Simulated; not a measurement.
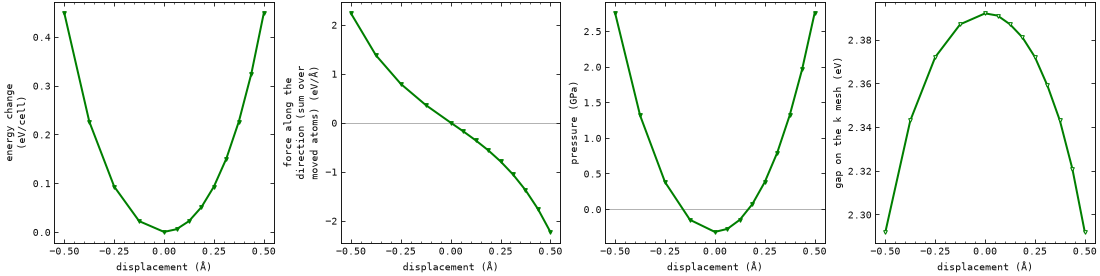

The plot gives the computed energy change, force along the direction (sum over moved atoms), pressure and gap on the k mesh against displacement for Na₂S, space group Fm-3m (No. 225).

Starting cell:
```xyz
3
Lattice="0.0000 3.2630 3.2630 3.2630 0.0000 3.2630 3.2630 3.2630 0.0000" Properties=species:S:1:pos:R:3 pbc="T T T"
Na    1.6315    1.6315    1.6315
Na    4.8945    4.8945    4.8945
S     0.0000    0.0000    0.0000
```

Method: all atoms of one element of a crystal moved along a line, all else fixed, by plane-wave density functional theory with PAW datasets, free energies less that of the undisturbed cell, pressure positive in compression; scalar-relativistic. Level: PBEsol, no spin polarisation.

wave cutoff 420 eV; k mesh 8×8×8; occupations Gaussian; smearing width 0.05 eV; k shift (0, 0, 0) (mesh steps); start as given; moved element Na; direction (0.5774, 0.5774, 0.5774) (Cartesian unit vector).

The points at displacement −0.375, −0.125, 0.25 and 0.5 follow from computed ones by symmetry.

Does the undistorted structure sit at the bottom of the curve?

Yes: the energy rises on both sides of the starting structure, which is therefore a minimum along this path.

What does the force along the direction (sum over moved atoms) do across the range?

It falls from 2.23 eV/Å at displacement −0.5000 Å to −2.23 eV/Å at 0.5000 Å, and changes sign near 0.00 Å.

Caveats: reference crystal is not relaxed.

The computed values:

```tsv
displacement (Å)	energy change (eV/cell)	force along the direction (sum over moved atoms) (eV/Å)	pressure (GPa)	gap on the k mesh (eV)
-0.5000	0.4480	2.23	2.748	2.292
-0.3750	0.2261	1.38	1.314	2.343
-0.2500	0.0929	0.79	0.378	2.372
-0.1250	0.0221	0.36	-0.151	2.387
0.0000	0.0000	0.00	-0.321	2.392
0.0625	0.0055	-0.18	-0.279	2.391
0.1250	0.0221	-0.36	-0.151	2.387
0.1875	0.0508	-0.56	0.067	2.381
0.2500	0.0929	-0.79	0.378	2.372
0.3125	0.1504	-1.06	0.790	2.359
0.3750	0.2261	-1.38	1.314	2.343
0.4375	0.3238	-1.76	1.961	2.321
0.5000	0.4480	-2.23	2.748	2.292
```

Time and hardware: 9 of the runs behind this (PBEsol single point; inputs of 3 atoms) needed 2.1 to 7.3 s of wall time each (median 5 s), on one thread of Arm Neoverse V2. Launch command: `dft run input.yaml --threads 1 --pin off --max-ram 2560MiB --backend cpu --events-out ev --progress --plain --runs-dir out`. The hosts were shared, and the program was a development build.
